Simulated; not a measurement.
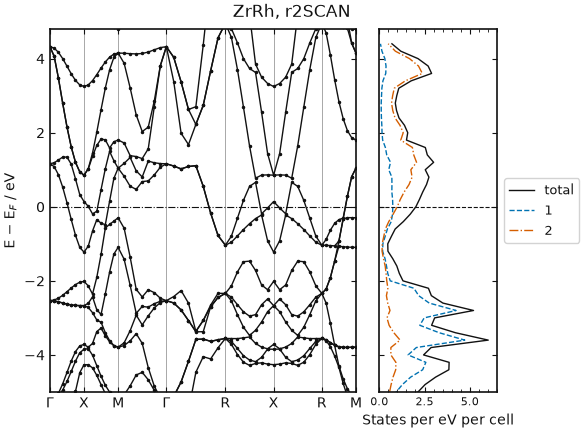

Band structure and density of states. Energies are counted from the Fermi level. The path runs straight from each named point to the next. The partial curves are projected on atomic shells.

System: ZrRh, space group Pm-3m (No. 221), 2 atoms in the cell.

Level of theory: DFT, r2SCAN, all-electron LAPW, scalar-relativistic, no spin polarisation, 12×12×12 k mesh, Fermi-Dirac smearing of 0.05 eV.

Question: The numbered curves are projections. Which is which? The candidates: Rh 4d, Zr 4d.

Answer: 1 is Rh 4d; 2 is Zr 4d.

Question: Metal, semiconductor or insulator?

Answer: A metal: 2 bands cross the Fermi level along this path.

Timing: the run behind this (2 atoms in its input) took 20 s (wall time) on one thread (processor not recorded). The program was a development build.
